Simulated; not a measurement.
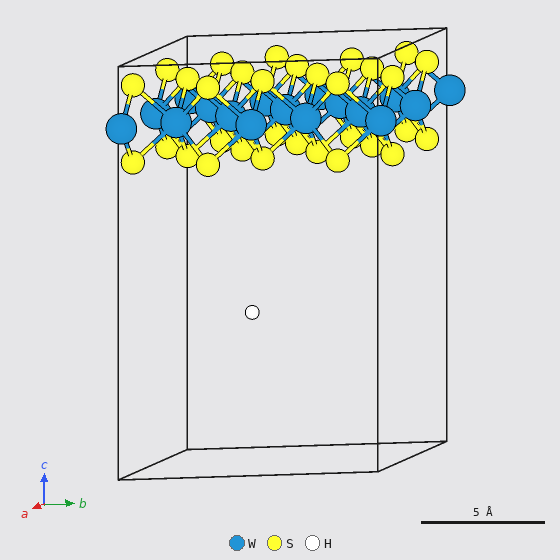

The crystal in a ball-and-stick representation, seen slightly off an axis. The frame is the supercell; atoms at its boundary are shown with their periodic copies. The host is WS$_{2}$, in a cell of 36 sites, and the cell carries a charge of +1.

Question: Where does the cell differ from the host, and how?

Answer: An interstitial hydrogen atom. It has no bonds drawn to it. Some metal-metal contacts may not be counted.

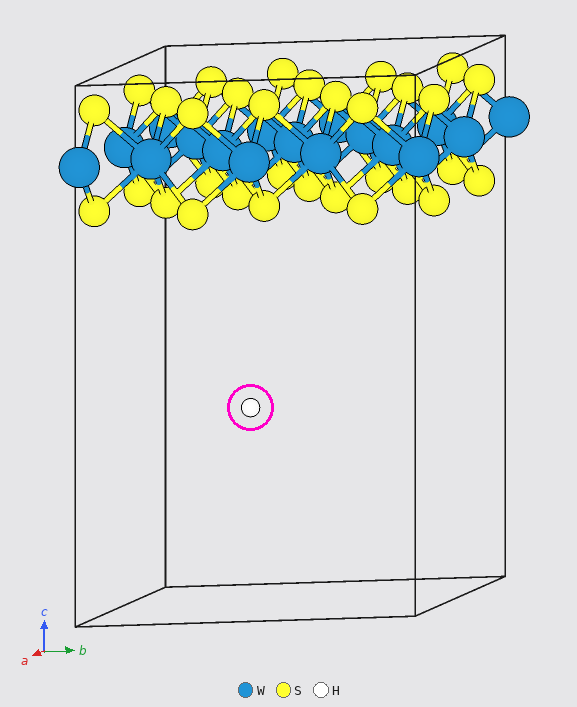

The same cell with a ring at the defect's site.

The atoms were relaxed in the host's cell with the program, DFT PBE+D3(BJ), scalar-relativistic, plane waves, PAW.

Run time: the PBE+D3(BJ) relaxation behind this (37 atoms in its input) took 1.9 min of wall time on 4 threads of AMD EPYC 9R45 (Zen 5), with a peak memory of 6.8 GiB. The machine was shared, and the program was a development build.
